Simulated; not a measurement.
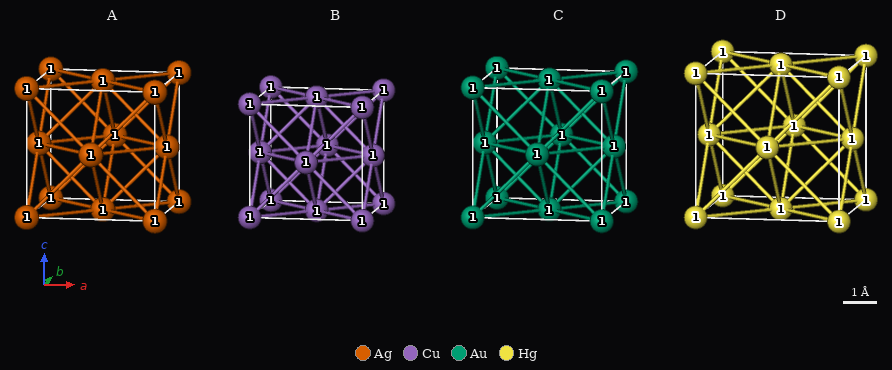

One structure type (space group Fm-3m for the parent) with different elements on its sites, each relaxed in cell and atoms to zero pressure (within 0.1 GPa). The picture is a ball-and-stick view of the conventional cell (4 times the calculation's cell), seen slightly off an axis. Lengths and directions refer to the drawn axes.

Theory: DFT PBEsol, scalar-relativistic, plane waves, PAW. Set-up: plane-wave cutoff 420 eV; occupations gaussian; smearing width 0.1 eV; no spin polarisation. The k-mesh is chosen for each cell (18×18×18, 20×20×20, 16×16×16).

> Give the formulas, and rank the crystals by volume per atom, smallest first.

B = Cu (11.3 Å³), A = Ag (16.7 Å³), C = Au (17.0 Å³), D = Hg (23.3 Å³).

Timing: 4 of the runs behind this (PBEsol cell relaxation) needed 7.2 to 14 s of wall time each, on one thread of Intel Xeon Platinum 8259CL (Skylake/Cascade Lake) or Intel Xeon Platinum 8375C (Ice Lake). Shared hosts; development build.
